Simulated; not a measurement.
Run report: PdCl$_{2}$, single-point calculation

The run: single-point calculation of PdCl$_{2}$ (Pnnm, 6 atoms in the cell). Method and program: DFT PBE, scalar-relativistic, plane waves, PAW, no spin polarisation.

The structure derives from an entry of the Crystallography Open Database. It belongs to a series of runs on one base structure; here: input drawn at random. Figures and captions count atoms from 1; the log counts them from 0 in places.

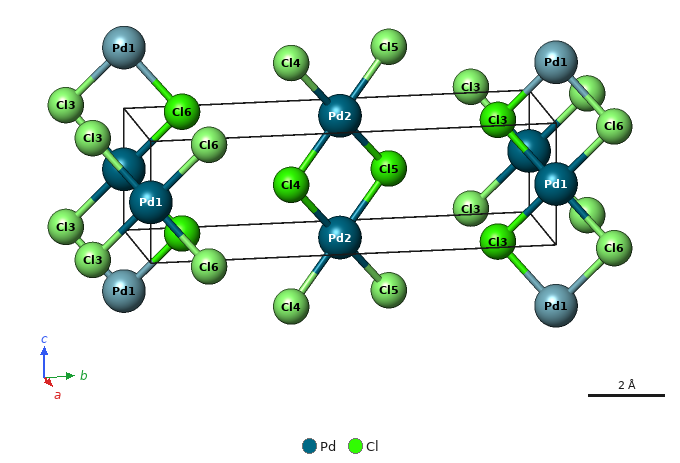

Fig. 1: The structure (ball-and-stick view of the cell of the calculation, seen slightly off an axis; neighbours outside the cell are drawn fainter; atoms are numbered from 1 in the order of the input). Near neighbours in the crystal (not all of them lie inside the picture): Pd has 4 Cl at 2.31 Å; Cl has 2 Pd at 2.31 Å.

### The input
```yaml
crystal:
  lattice:
    - [3.81, 0.0, 0.0]
    - [0.0, 11.0, 0.0]
    - [0.0, 0.0, 3.34]
  atoms:
    - { symbol: Pd, position: [0.0, 0.0, 0.5] }
    - { symbol: Pd, position: [0.5, 0.5, 0.0] }
    - { symbol: Cl, position: [0.827, 0.868, 0.0] }
    - { symbol: Cl, position: [0.673, 0.368, 0.5] }
    - { symbol: Cl, position: [0.327, 0.632, 0.5] }
    - { symbol: Cl, position: [0.173, 0.132, 0.0] }
basis:
  ecutwfc: 420
kpoints:
  mp_grid: { grid: [4, 2, 4] }
hamiltonian:
  xc: pbe
scf:
  occupations: { method: gaussian, width: 0.1 }
  lower_state_search: "off"
  convergence: { dr2_threshold: "1e-10 eV" }
output:
  forces: true
  stress: true
  eigenvalues: true
```

Run on 1 thread of an Arm (aarch64) CPU, shared host.

Command:
```bash
dft run input.yaml --threads 1 --pin off --max-ram 1331MiB --backend cpu --events-out ev --progress --plain --runs-dir out
```

### What the program printed
```
Engine: dft, aarch64-unknown-linux-gnu
Pseudopotentials: kind: paw
Pseudopotential: Pd, paw, valence charge 18, recommended cutoff 420 eV (normal), Pd.paw
Pseudopotential: Cl, paw, valence charge 7, recommended cutoff 420 eV (normal), Cl.paw
Functional definition: PBE
  parameter kappa = 0.804
  parameter beta = 0.06672455060314922
  exchange = pbe_x(kappa = kappa, mu = beta*pi^2/3)
  correlation = pbe_c(beta = beta)
Crystal: 6 atoms, lattice volume = 139.979 Å³
Basis set: ecut = 420 eV, 2747 PW (Γ), exchange–correlation on 54×150×48 points (8 copies of the dense FFT grid, shifted against one another)
Bands: 39, of which v1, the nominal top of the filled ones, is band 32 counted from 1 (31 counted from 0)
Symmetry: 8 space group operations
Space group: Pnnm (ITA 58), of the structure as read, at distance tolerance 5.2e-5 Å
k-points: 18 of 32
Non-local potential: Pd, projectors of the file, l = 0: 2, l = 1: 2, l = 2: 2, l = 3: 1
Non-local potential: Cl, projectors of the file, l = 0: 2, l = 1: 2, l = 2: 2
PAW form: soft (Blöchl's): semilocal exchange-correlation on the pseudo side does not see the compensation charge
PAW one-centre angular grid: Pd, 590 points (default); XC on 64 Gauss nodes
PAW one-centre angular grid: Cl, 110 points (default); XC on 64 Gauss nodes
Initial density: superposition of atomic densities (neutral atoms: chi_scale 0, normalization atom), corrected by the library's trained network
Initial wavefunctions: pseudopotential atomic-orbital guess
Functional: x = pbe(κ = 0.804, μ = 0.2195149727645171), c = pbe(β = 0.06672455060314922)
SCF iter   1: F=—  HF=-18266.357739 eV  |F-HF|=—  |Δ(HF+E_count)|=         —  Δρ=1.15e-3  dr2=8.18e-4  ethr=1.77e-3  ⟨swp⟩=7.1  Hψ=3069  notcnv=0  defer=13
preconditioner: auto → Resta (q_TF=auto, 2.395 Å⁻¹)  ε∞=5.6  [insulator: Δε(μ)=0.785 eV  Ē_g=10.099 eV  σ=0.100 eV  W_gap=1.00  n_scr=32 (ndim 8)  ℏωp=21.7 eV  f_vac=0.075  D(μ)=0.00/eV (n_scr^D=0)  ε∞_Penn≈5.6]
SCF iter   2: F=—  HF=-18266.358737 eV  |F-HF|=—  |Δ(HF+E_count)|=   9.99e-4  Δρ=6.56e-4  dr2=2.96e-4  ethr=1.28e-6  ⟨swp⟩=2.8  Hψ=1414  notcnv=0  defer=13
SCF iter   3: F=—  HF=-18266.358963 eV  |F-HF|=—  |Δ(HF+E_count)|=   2.26e-4  Δρ=3.45e-4  dr2=7.37e-5  ethr=4.63e-7  ⟨swp⟩=2.2  Hψ=870  notcnv=0
automatic band count: iteration 3 solves 38 bands in place of 39: the levels show a gap, and the empty bands left out lie too high to hold charge; the band table lists the bands solved (type scf.n_extra_bands for more)
SCF iter   4: F=—  HF=-18266.359078 eV  |F-HF|=—  |Δ(HF+E_count)|=   1.15e-4  Δρ=1.97e-4  dr2=4.32e-5  ethr=1.15e-7  ⟨swp⟩=2.0  Hψ=1204  notcnv=0
SCF iter   5: F=—  HF=-18266.359074 eV  |F-HF|=—  |Δ(HF+E_count)|=   3.85e-6  Δρ=4.26e-5  dr2=2.28e-6  ethr=6.75e-8  ⟨swp⟩=2.6  Hψ=1137  notcnv=0
SCF iter   6: F=—  HF=-18266.359082 eV  |F-HF|=—  |Δ(HF+E_count)|=   7.37e-6  Δρ=1.01e-5  dr2=1.45e-7  ethr=3.56e-9  ⟨swp⟩=2.0  Hψ=999  notcnv=0
SCF iter   7: F=—  HF=-18266.359082 eV  |F-HF|=—  |Δ(HF+E_count)|=   7.43e-8  Δρ=1.19e-6  dr2=2.78e-9  ethr=2.26e-10  ⟨swp⟩=2.2  Hψ=1103  notcnv=0
SCF iter   8: F=—  HF=-18266.359082 eV  |F-HF|=—  |Δ(HF+E_count)|=   2.52e-9  Δρ=4.91e-7  dr2=6.35e-10  ethr=4.34e-12  ⟨swp⟩=2.1  Hψ=1126  notcnv=0
SCF iter   9: F=-18266.359082 eV  HF=-18266.359082 eV  |F-HF|=5.46e-11  |Δ(HF+E_count)|=  9.09e-11  Δρ=1.65e-7  dr2=8.19e-11  ethr=1.00e-12  ⟨swp⟩=4.1  Hψ=2667  notcnv=0
SCF 1 converged in 9 iterations: F = -18266.359082 eV  dr2 = 8.19e-11
  greatest PAW one-centre occupation: 0.999 electrons in one spin orbital (limit 2), on the Pd atom at site 1 (counted from 0), in its partial waves of l = 0
```

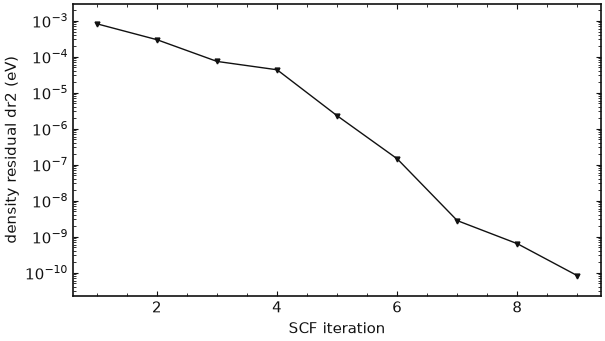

Fig. 2: Convergence of the self-consistent field: density residual dr2 against the SCF iteration. The residual falls at every step.

```
SCF converged after 9 iterations
Free energy (F): -18266.359082 eV
Harris-Foulkes:  -18266.359082 eV  (|F-HF|=5.46e-11)
Internal energy: -18266.359082 eV  (E = F + TS)
E sigma→0 (E₀):  -18266.359082 eV
Fermi energy:    5.848190 eV
--- Per-component energies (eV) ---
  E_band       = -809.757399
  E_kinetic    = 1669.226254
  E_local      = -7936.140985  (includes V_loc(G=0)·N_el)
  E_nonlocal   = 550.505533
  E_hartree    = 3230.013252
  E_xc         = -762.474910
  E_vxc        = -906.803016  (∫ρ·V_xc dr)
  E_paw        = -10138.020019  (= ΣΔE_a)
  E_vpaw       = -646.571957  (= ΣTr[D̂ρ^β])
  E_aug_tail   = 0.000778  (compensation charges beyond the density's cutoff)
  E_ewald      = -4879.468984
  E_smearing   = -0.000000  (= −TS)
  E_closure    = -0.000000  (closes the sum)
  Σ components = -18266.359082   (vs F -18266.359082, Δ=0.00e0)
--- Forces (eV/Å), atoms counted from 1 ---
  atom   1  Pd     0.00000000     0.00000000     0.00000000
  atom   2  Pd     0.00000000    -0.00000000     0.00000000
  atom   3  Cl    -0.00869181    -0.10491404     0.00000000
  atom   4  Cl     0.00869181    -0.10491404    -0.00000000
  atom   5  Cl    -0.00869181     0.10491404     0.00000000
  atom   6  Cl     0.00869181     0.10491404    -0.00000000
  max |Σ_I F_I| component: 1.39e-17 eV/Å
--- Stress (GPa, compression-positive) ---
        1.987910      -0.000000      -0.000000
       -0.000000       2.254654       0.000000
       -0.000000       0.000000       3.821896
  P = ⅓ Tr σ = 2.6882 GPa (26.882 kbar)
--- Band table (eV; the first three rows and the last of 18) ---
  k-point 0: bands = ["-78.3461", "-78.3461", "-44.4494", "-44.4494", "-44.4268", "-44.4268", "-43.3683", "-43.3683", "-10.2987", "-10.0607", "-9.6367", "-9.3376", "-0.4131", "0.1788", "0.2045", "0.2432", "1.9186", "2.0137", "2.3003", "2.9556", "3.0311", "3.1859", "3.3954", "3.4550", "3.5257", "3.5264", "4.1944", "4.1954", "4.3796", "4.5086", "5.2728", "5.4614", "6.8510", "7.1568", "10.0172", "11.2832", "11.5817", "11.8442"]
  k-point 1: bands = ["-78.3455", "-78.3455", "-44.4640", "-44.4640", "-44.4247", "-44.4247", "-43.3673", "-43.3673", "-9.9552", "-9.7665", "-9.5965", "-9.3908", "0.0010", "0.3197", "0.3389", "0.6277", "1.0297", "1.0366", "2.3819", "2.4716", "2.5950", "2.6141", "2.6419", "2.9547", "4.1999", "4.3494", "4.4710", "4.4981", "4.7504", "4.8140", "4.8144", "4.9170", "6.2428", "6.7477", "11.5703", "11.6214", "12.4514", "12.9663"]
  k-point 2: bands = ["-78.3449", "-78.3449", "-44.4785", "-44.4785", "-44.4227", "-44.4227", "-43.3663", "-43.3663", "-9.5032", "-9.5032", "-9.5009", "-9.5009", "-0.4218", "-0.4218", "0.7704", "0.7704", "1.4209", "1.4209", "1.7036", "1.7036", "2.2976", "2.2976", "3.4954", "3.4954", "3.7102", "3.7102", "3.9427", "3.9427", "4.6242", "4.6242", "5.2322", "5.2322", "7.0793", "7.0793", "11.4103", "11.4103", "13.5416", "13.5416"]
  k-point 17: bands = ["-78.3448", "-78.3448", "-44.4782", "-44.4782", "-44.4230", "-44.4230", "-43.3690", "-43.3690", "-9.4608", "-9.4608", "-9.3437", "-9.3437", "-0.2385", "-0.2385", "0.9180", "0.9180", "1.1508", "1.1508", "1.4321", "1.4321", "1.6254", "1.6254", "3.1394", "3.1394", "3.8629", "3.8629", "3.9873", "3.9873", "5.2260", "5.2260", "5.3202", "5.3202", "6.9780", "6.9780", "10.3442", "10.3442", "11.6523", "11.6523"]
```

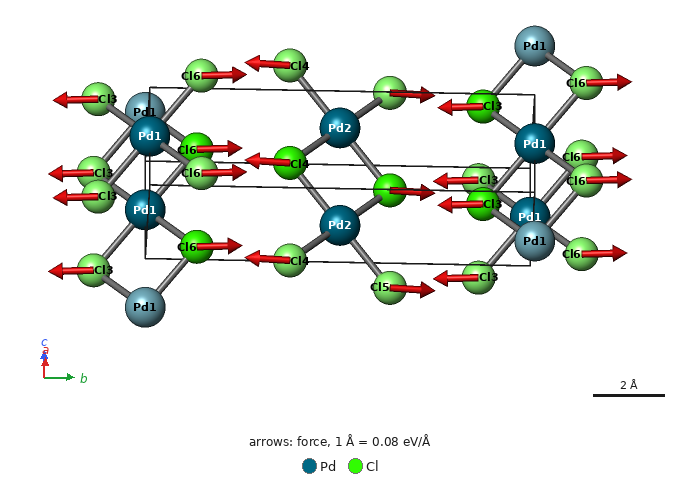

Fig. 3: Forces on the atoms as red arrows (ball-and-stick view of the cell of the calculation, seen at an oblique angle; neighbours outside the cell are drawn fainter; atoms are numbered from 1 in the order of the input). The largest act on all 4 Cl atoms (0.11 eV/Å). The geometry is not a stationary point of this energy.

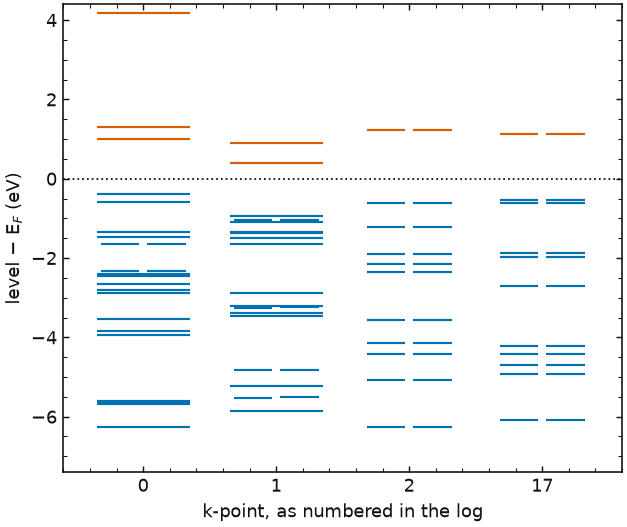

Fig. 4: Kohn–Sham levels near the Fermi level (dotted) at the few k-points that the log prints; levels within 0.02 eV of each other stand side by side. Among these points the highest filled and lowest empty levels are 0.78 eV apart, which is the gap on the mesh.

### Summary

```json
{"quantity": "outcome", "value": "converged"}
{"quantity": "space group (tolerance 0.01 Å)", "value": "Pnnm (58)"}
{"quantity": "electrons treated", "value": "64"}
{"quantity": "free energy", "value": "−18266.3591 eV"}
{"quantity": "Fermi energy", "value": "5.848 eV"}
{"quantity": "gap on the k-point mesh", "value": "0.78 eV"}
{"quantity": "pressure", "value": "2.69 GPa"}
{"quantity": "largest force (length of the vector)", "value": "0.105 eV/Å"}
{"quantity": "wall time", "value": "7.4 s"}
{"quantity": "peak memory", "value": "0.38 GiB"}
```
